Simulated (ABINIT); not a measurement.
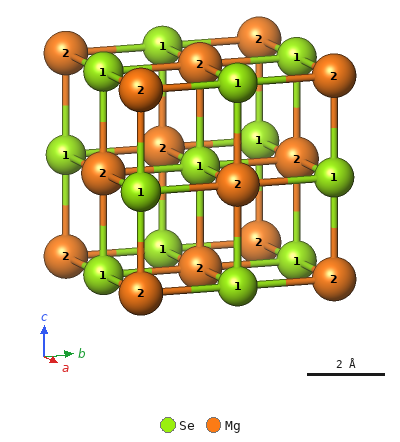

Figure 1. The structure (ball-and-stick view of the cell 4 times as large as that of the calculation, set on its symmetry axes, seen slightly off an axis; atoms are numbered from 1 in the order of the input).

## Run report: MgSe, effective mass calculation (part 1 of 3)

MgSe (Fm-3m, 2 atoms in the cell), computed with Kohn-Sham DFT of a periodic cell, PBE, PseudoDojo NC SR PBE v0.4.1 standard, no spin polarisation (ABINIT 10.8.3).

The structure derives from an entry of the Crystallography Open Database.

**Output**
```
.Version 10.8.3 of ABINIT
 DATASET    1 : space group Fm -3 m (#225); Bravais cF (face-center cubic)
================================================================================
 Values of the parameters that define the memory need for DATASET  1.
     intxc =       0    ionmov =       0      iscf =       7    lmnmax =       6
     lnmax =       6     mgfft =      45  mpssoang =       3    mqgrid =    3001
     natom =       2  nloc_mem =       1    nspden =       1   nspinor =       1
    nsppol =       1      nsym =      48    n1xccc =    2501    ntypat =       2
    occopt =       1   xclevel =       2
       mpw =        3317          nfft =       91125          nkpt =          16
================================================================================
================================================================================

 DATASET    2 : space group Fm -3 m (#225); Bravais cF (face-center cubic)
================================================================================
 Values of the parameters that define the memory need for DATASET  2.
     intxc =       0    ionmov =       0      iscf =      -2    lmnmax =       6
     lnmax =       6     mgfft =      45  mpssoang =       3    mqgrid =    3001
     natom =       2  nloc_mem =       1    nspden =       1   nspinor =       1
    nsppol =       1      nsym =      48    n1xccc =    2501    ntypat =       2
    occopt =       1   xclevel =       2
       mpw =        3306          nfft =       91125          nkpt =           2
================================================================================
================================================================================

 DATASET    3 : space group Fm -3 m (#225); Bravais cF (face-center cubic)
================================================================================
 Values of the parameters that define the memory need for DATASET  3 (RF).
     intxc =       0      iscf =      -3    lmnmax =      18     lnmax =       6
     mgfft =      45  mpssoang =       3    mqgrid =    3001     natom =       2
  nloc_mem =       1    nspden =       1   nspinor =       1    nsppol =       1
      nsym =      48    n1xccc =    2501    ntypat =       2    occopt =       1
   xclevel =       2
      nfft =       91125          nkpt =           2
================================================================================
================================================================================

--------------------------------------------------------------------------------
------------- Echo of variables that govern the present computation ------------
--------------------------------------------------------------------------------
 -outvars: echo values of preprocessed input variables --------
            acell      1.0000000000E+00  1.0000000000E+00  1.0000000000E+00 Bohr
              amu      7.89600000E+01  2.43050000E+01
           diemac      6.00000000E+00
             ecut      4.00000000E+01 Hartree
           getden1          0
           getden2          1
           getden3          1
           getwfk1          0
           getwfk2          0
           getwfk3          2
             iscf1          7
             iscf2         -2
             iscf3         -3
              ixc          11
           jdtset        1    2    3
           kptopt1          1
           kptopt2          0
           kptopt3          0
         kptrlatt        6    0    0      0    6    0      0    0    6
          kptrlen1     4.37030052E+01
          kptrlen2     3.00000000E+01
          kptrlen3     3.00000000E+01
            natom           2
            nband1         13
            nband2         18
            nband3         18
           nbdbuf1          0
           nbdbuf2          2
           nbdbuf3          2
           ndtset           3
            ngfft          45      45      45
             nkpt1         16
             nkpt2          2
             nkpt3          2
             nqpt1          0
             nqpt2          0
             nqpt3          1
            nstep1         80
            nstep2        200
            nstep3        200
             nsym          48
           ntypat           2
        optdriver1          0
        optdriver2          0
        optdriver3          1
           prtden1          1
           prtden2          1
           prtden3          0
        prtebands           0
           prteig           0
            prtwf1          0
            prtwf2          1
            prtwf3          0
           rfelfd1          0
           rfelfd2          0
           rfelfd3          2
            rprim      0.0000000000E+00  5.1504485527E+00  5.1504485527E+00
                       5.1504485527E+00  0.0000000000E+00  5.1504485527E+00
                       5.1504485527E+00  5.1504485527E+00  0.0000000000E+00
           shiftk1     0.00000000E+00  0.00000000E+00  0.00000000E+00
           shiftk2     5.00000000E-01  5.00000000E-01  5.00000000E-01
           shiftk3     5.00000000E-01  5.00000000E-01  5.00000000E-01
          spgroup         225
           tolvrs1     1.00000000E-14
           tolvrs2     0.00000000E+00
           tolvrs3     0.00000000E+00
           tolwfr1     0.00000000E+00
           tolwfr2     1.00000000E-20
           tolwfr3     1.00000000E-20
            typat      1  2
           useylm1          0
           useylm2          0
           useylm3          1
           xangst      2.7254999982E+00  2.7254999982E+00  2.7254999982E+00
                       0.0000000000E+00  0.0000000000E+00  0.0000000000E+00
            xcart      5.1504485527E+00  5.1504485527E+00  5.1504485527E+00
                       0.0000000000E+00  0.0000000000E+00  0.0000000000E+00
             xred      5.0000000000E-01  5.0000000000E-01  5.0000000000E-01
                       0.0000000000E+00  0.0000000000E+00  0.0000000000E+00
            znucl       34.00000   12.00000

================================================================================

 chkinp: Checking input parameters for consistency, jdtset=   1.

 chkinp: Checking input parameters for consistency, jdtset=   2.

 chkinp: Checking input parameters for consistency, jdtset=   3.

================================================================================
== DATASET  1 ==================================================================

--- !DatasetInfo
iteration_state: {dtset: 1, }
dimensions: {natom: 2, nkpt: 16, mband: 13, nsppol: 1, nspinor: 1, nspden: 1, mpw: 3317, }
cutoff_energies: {ecut:  40.0, pawecutdg:  -1.0, }
electrons: {nelect:   2.60000000E+01, charge:   0.00000000E+00, occopt:   1.00000000E+00, tsmear:   1.00000000E-02, }
meta: {optdriver: 0, ionmov: 0, optcell: 0, iscf: 7, paral_kgb: 0, }
...

 Exchange-correlation functional for the present dataset will be:
  GGA: Perdew-Burke-Ernzerhof functional - ixc=11
  J.P.Perdew, K.Burke, M.Ernzerhof, PRL 77, 3865 (1996)

 Real(R)+Recip(G) space primitive vectors, cartesian coordinates (Bohr,Bohr^-1):
 R(1)=  0.0000000  5.1504486  5.1504486  G(1)= -0.0970789  0.0970789  0.0970789
 R(2)=  5.1504486  0.0000000  5.1504486  G(2)=  0.0970789 -0.0970789  0.0970789
 R(3)=  5.1504486  5.1504486  0.0000000  G(3)=  0.0970789  0.0970789 -0.0970789
 Unit cell volume ucvol=  2.7325314E+02 bohr^3
 Angles (23,13,12)=  6.00000000E+01  6.00000000E+01  6.00000000E+01 degrees

 getcut: wavevector=  0.0000  0.0000  0.0000  ngfft=  45  45  45
         ecut(hartree)=     40.000   => boxcut(ratio)=   2.12177

--- Pseudopotential description ------------------------------------------------
- pspini: atom type   1  psp file is ./Se.upf
  34.00000  16.00000  171031                  znucl, zion, pspdat
12 -101130 2 -1 1214                          pspcod,pspxc,lmax,lloc,mmax
     nproj     2     2     2

- pspini: atom type   2  psp file is ./Mg.upf
  12.00000  10.00000  171031                  znucl, zion, pspdat
12 -101130 1 -1 1510                          pspcod,pspxc,lmax,lloc,mmax
     nproj     2     2     0

   1.00781855E+03                                ecore*ucvol(ha*bohr**3)
--------------------------------------------------------------------------------

================================================================================

--- !BeginCycle
iteration_state: {dtset: 1, }
solver: {iscf: 7, nstep: 80, nline: 4, wfoptalg: 0, }
tolerances: {tolvrs: 1.00E-14, }
...

     iter   Etot(hartree)      deltaE(h)  residm     vres2
 ETOT  1  -178.61432457427    -1.786E+02 2.309E+00 1.620E+02
 ETOT  2  -180.64997831937    -2.036E+00 7.160E-02 7.799E+02
 ETOT  3  -180.69995137526    -4.997E-02 7.234E-04 2.505E+02
 ETOT  4  -180.71977713308    -1.983E-02 7.721E-05 3.300E+01
 ETOT  5  -180.72275302590    -2.976E-03 2.297E-05 1.826E-01
 ETOT  6  -180.72276817205    -1.515E-05 2.188E-07 3.640E-03
 ETOT  7  -180.72276851114    -3.391E-07 2.598E-09 5.332E-05
 ETOT  8  -180.72276850907     2.073E-09 2.099E-10 7.714E-05
 ETOT  9  -180.72276851607    -7.004E-09 7.404E-11 4.296E-07
 ETOT 10  -180.72276851609    -2.186E-11 2.697E-13 7.756E-10
 ETOT 11  -180.72276851610    -1.089E-11 1.954E-15 5.991E-12
 ETOT 12  -180.72276851610     3.979E-13 5.050E-17 3.123E-14
 ETOT 13  -180.72276851610     4.292E-12 1.575E-18 3.393E-16

 At SCF step   13       vres2   =  3.39E-16 < tolvrs=  1.00E-14 =>converged.

 Cartesian components of stress tensor (hartree/bohr^3)
  sigma(1 1)= -6.40353487E-05  sigma(3 2)=  0.00000000E+00
  sigma(2 2)= -6.40353487E-05  sigma(3 1)=  0.00000000E+00
  sigma(3 3)= -6.40353487E-05  sigma(2 1)=  0.00000000E+00

--- !ResultsGS
iteration_state: {dtset: 1, }
comment   : Summary of ground state results
lattice_vectors:
- [  0.0000000,   5.1504486,   5.1504486, ]
- [  5.1504486,   0.0000000,   5.1504486, ]
- [  5.1504486,   5.1504486,   0.0000000, ]
lattice_lengths: [   7.28383,    7.28383,    7.28383, ]
lattice_angles: [ 60.000,  60.000,  60.000, ] # degrees, (23, 13, 12)
lattice_volume:   2.7325314E+02
convergence: {deltae:  4.292E-12, res2:  3.393E-16, residm:  1.575E-18, diffor: null, }
etotal    :  -1.80722769E+02
entropy   :   0.00000000E+00
fermie    :   1.54922859E-01
cartesian_stress_tensor: # hartree/bohr^3
- [ -6.40353487E-05,   0.00000000E+00,   0.00000000E+00, ]
- [  0.00000000E+00,  -6.40353487E-05,   0.00000000E+00, ]
- [  0.00000000E+00,   0.00000000E+00,  -6.40353487E-05, ]
pressure_GPa:   1.8840E+00
xred      :
- [  5.0000E-01,   5.0000E-01,   5.0000E-01, Se]
- [  0.0000E+00,   0.0000E+00,   0.0000E+00, Mg]
cartesian_forces: # hartree/bohr
- [ -0.00000000E+00,  -0.00000000E+00,  -0.00000000E+00, ]
- [ -0.00000000E+00,  -0.00000000E+00,  -0.00000000E+00, ]
force_length_stats: {min:   0.00000000E+00, max:   0.00000000E+00, mean:   0.00000000E+00, }
...

 Integrated electronic density in atomic spheres:
 ------------------------------------------------
 Atom  Sphere_radius  Integrated_density
    1        2.00000         13.33747051
    2        2.00000          8.25129383
================================================================================

 ----iterations are completed or convergence reached----

 Mean square residual over all n,k,spin=   10.350E-21; max=  15.755E-19
 reduced coordinates (array xred) for    2 atoms
       0.500000000000      0.500000000000      0.500000000000
       0.000000000000      0.000000000000      0.000000000000
 rms dE/dt=  0.0000E+00; max dE/dt=  0.0000E+00; dE/dt below (all hartree)
    1       0.000000000000      0.000000000000      0.000000000000
    2       0.000000000000      0.000000000000      0.000000000000

 cartesian coordinates (angstrom) at end:
    1      2.72549999816817     2.72549999816817     2.72549999816817
    2      0.00000000000000     0.00000000000000     0.00000000000000

 cartesian forces (hartree/bohr) at end:
    1     -0.00000000000000    -0.00000000000000    -0.00000000000000
    2     -0.00000000000000    -0.00000000000000    -0.00000000000000
 frms,max,avg= 0.0000000E+00 0.0000000E+00   0.000E+00  0.000E+00  0.000E+00 h/b

 cartesian forces (eV/Angstrom) at end:
    1     -0.00000000000000    -0.00000000000000    -0.00000000000000
    2     -0.00000000000000    -0.00000000000000    -0.00000000000000
 frms,max,avg= 0.0000000E+00 0.0000000E+00   0.000E+00  0.000E+00  0.000E+00 e/A
 length scales=  1.000000000000  1.000000000000  1.000000000000 bohr
              =  0.529177210544  0.529177210544  0.529177210544 angstroms
 Fermi (or HOMO) energy (hartree) =   0.15492   Average Vxc (hartree)=  -0.36972
 Eigenvalues (hartree) for nkpt=  16  k points:
 kpt#   1, nband= 13, wtk=  0.00463, kpt=  0.0000  0.0000  0.0000 (reduced coord)
  -2.61608   -1.54585   -1.54585   -1.54556   -1.54556   -1.54556   -1.39426   -1.39426
  -1.39426   -0.32081    0.15492    0.15492    0.15492
 prteigrs : prtvol=0 or 1, do not print more k-points.

--- !EnergyTerms
iteration_state     : {dtset: 1, }
comment             : Components of total free energy in Hartree
kinetic             :  1.12341438027939E+02
hartree             :  5.42566251867245E+01
xc                  : -3.22055445541114E+01
Ewald energy        : -9.61530535285727E+01
psp_core            :  3.68822316731637E+00
local_psp           : -1.51573994066851E+02
non_local_psp       : -7.10764627485438E+01
total_energy        : -1.80722768516099E+02
total_energy_eV     : -4.91771705753457E+03
band_energy         : -2.91836765080742E+01
...

 Cartesian components of stress tensor (hartree/bohr^3)
  sigma(1 1)= -6.40353487E-05  sigma(3 2)=  0.00000000E+00
  sigma(2 2)= -6.40353487E-05  sigma(3 1)=  0.00000000E+00
  sigma(3 3)= -6.40353487E-05  sigma(2 1)=  0.00000000E+00

-Cartesian components of stress tensor (GPa)         [Pressure=  1.8840E+00 GPa]
- sigma(1 1)= -1.88398500E+00  sigma(3 2)=  0.00000000E+00
- sigma(2 2)= -1.88398500E+00  sigma(3 1)=  0.00000000E+00
- sigma(3 3)= -1.88398500E+00  sigma(2 1)=  0.00000000E+00

================================================================================
== DATASET  2 ==================================================================

--- !DatasetInfo
iteration_state: {dtset: 2, }
dimensions: {natom: 2, nkpt: 2, mband: 18, nsppol: 1, nspinor: 1, nspden: 1, mpw: 3306, }
cutoff_energies: {ecut:  40.0, pawecutdg:  -1.0, }
electrons: {nelect:   2.60000000E+01, charge:   0.00000000E+00, occopt:   1.00000000E+00, tsmear:   1.00000000E-02, }
meta: {optdriver: 0, ionmov: 0, optcell: 0, iscf: -2, paral_kgb: 0, }
...

 mkfilename : getden/=0, take file _DEN from output of DATASET   1.

 Exchange-correlation functional for the present dataset will be:
  GGA: Perdew-Burke-Ernzerhof functional - ixc=11
  J.P.Perdew, K.Burke, M.Ernzerhof, PRL 77, 3865 (1996)

 Real(R)+Recip(G) space primitive vectors, cartesian coordinates (Bohr,Bohr^-1):
 R(1)=  0.0000000  5.1504486  5.1504486  G(1)= -0.0970789  0.0970789  0.0970789
 R(2)=  5.1504486  0.0000000  5.1504486  G(2)=  0.0970789 -0.0970789  0.0970789
 R(3)=  5.1504486  5.1504486  0.0000000  G(3)=  0.0970789  0.0970789 -0.0970789
 Unit cell volume ucvol=  2.7325314E+02 bohr^3
 Angles (23,13,12)=  6.00000000E+01  6.00000000E+01  6.00000000E+01 degrees

 getcut: wavevector=  0.0000  0.0000  0.0000  ngfft=  45  45  45
         ecut(hartree)=     40.000   => boxcut(ratio)=   2.12177
--------------------------------------------------------------------------------
```

Run time: the ABINIT run behind this (2 atoms in its input) took 46 s of wall time on one thread of Arm Neoverse V1. Launch command: `abinit run.abi > log 2>&1`. The host was shared, so the time is rough.
